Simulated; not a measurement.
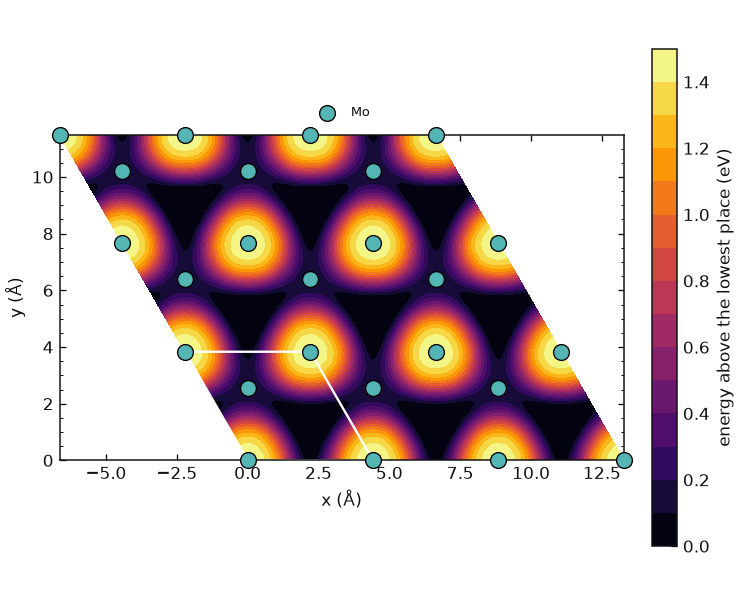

Energy of the adatom over the surface cell, seen from above for Cu on a slab of content Mo. The map is interpolated from a 4×4 grid and repeated; circles mark the atoms within 1 Å of the top, the white lines the surface cell, whose origin is the highest atom.

The lowest grid place is (0.5, 0.25) in fractions of the surface cell, with the adatom 1.24 Å high, and (0.75, 0.25) is as low within 0.02 eV, and (0.75, 0.5) is as low within 0.02 eV; the highest is (0, 0), 1.45 eV above it, at a height of 2.38 Å. The adsorption energy at the lowest place is −3.52 eV, counted from the clean slab and the free adsorbate.

Method: energy and height of an adatom over a grid of places on the top face of the given rigid slab, only its height relaxed, places count in fractions of the surface's own cell from its highest atom, energies count from the lowest place, plane waves with PAW datasets, Γ-centred k mesh. Level: PBEsol, no spin polarisation.

wave cutoff 420 eV; k mesh 9×9×1; occupations Gaussian; smearing width 0.1 eV; boundary dipole corrected; surface cell (1, 1).

The given structure:
```xyz
9
Lattice="4.4255 0.0000 0.0000 -2.2128 3.8326 0.0000 0.0000 0.0000 24.2268" Properties=species:S:1:pos:R:3 pbc="T T T"
Mo    2.2127    1.2775    8.5000
Mo    0.0000    2.5551    9.4034
Mo    0.0000    0.0000   10.3068
Mo    2.2127    1.2775   11.2100
Mo    0.0000    2.5551   12.1275
Mo    0.0000    0.0000   13.0217
Mo    2.2127    1.2775   14.0566
Mo    0.0000    2.5551   14.7529
Mo    0.0000    0.0000   15.4739
```

Keep in mind: xc potential rough in thin density.

Input of one of the runs behind the figure:
```
crystal:
  lattice:
    - [4.4255081941, 0.0, 0.0]
    - [-2.2127540971, 3.8326025208, 0.0]
    - [0.0, 0.0, 26.2268246187]
  atoms:
    - { symbol: Mo, position: [0.6666666667, 0.3333333333, 0.3240956587] }
    - { symbol: Mo, position: [0.3333333333, 0.6666666667, 0.3585395188] }
    - { symbol: Mo, position: [0.0, 0.0, 0.3929833788] }
    - { symbol: Mo, position: [0.6666666667, 0.3333333333, 0.4274272389] }
    - { symbol: Mo, position: [0.3333333333, 0.6666666667, 0.4624069689] }
    - { symbol: Mo, position: [0.0, 0.0, 0.4965046694] }
    - { symbol: Mo, position: [0.6666666667, 0.3333333333, 0.5359650678] }
    - { symbol: Mo, position: [0.3333333333, 0.6666666667, 0.5625108598] }
    - { symbol: Mo, position: [0.0, 0.0, 0.5900063126] }
    - { symbol: Cu, position: [0.0, 0.5, 0.6601634905] }
basis:
  ecutwfc: 420
kpoints:
  mp_grid: { grid: [9, 9, 1] }
hamiltonian:
  xc: pbesol
scf:
  occupations: { method: gaussian, width: 0.1 }
output:
  forces: true
  eigenvalues: true
relax:
  adjacent_minimum: "off"
  f_tol: 0.02
  max_steps: 25
  constraints: [{ sites: [0, 1, 2, 3, 4, 5, 6, 7, 8] }, { site: 9, fix: xy }]
efield:
  axis: 3
  dipole_correction: true
  ramp_width: 0.04
```

Launched with:
```bash
dft run input.yaml --threads 2 --pin off --max-ram 5120MiB --backend cpu --events-out ev --progress --plain --runs-dir out
```

Run times: 6 timed runs behind this (PBEsol relaxation; inputs of 9 to 10 atoms) took 58 s to 7.4 min of wall time each (median 4.3 min), on 2 threads of Intel Xeon 6975P-C (Granite Rapids) or Intel Xeon Platinum 8375C (Ice Lake). The hosts were shared with other jobs. The program was a development build.
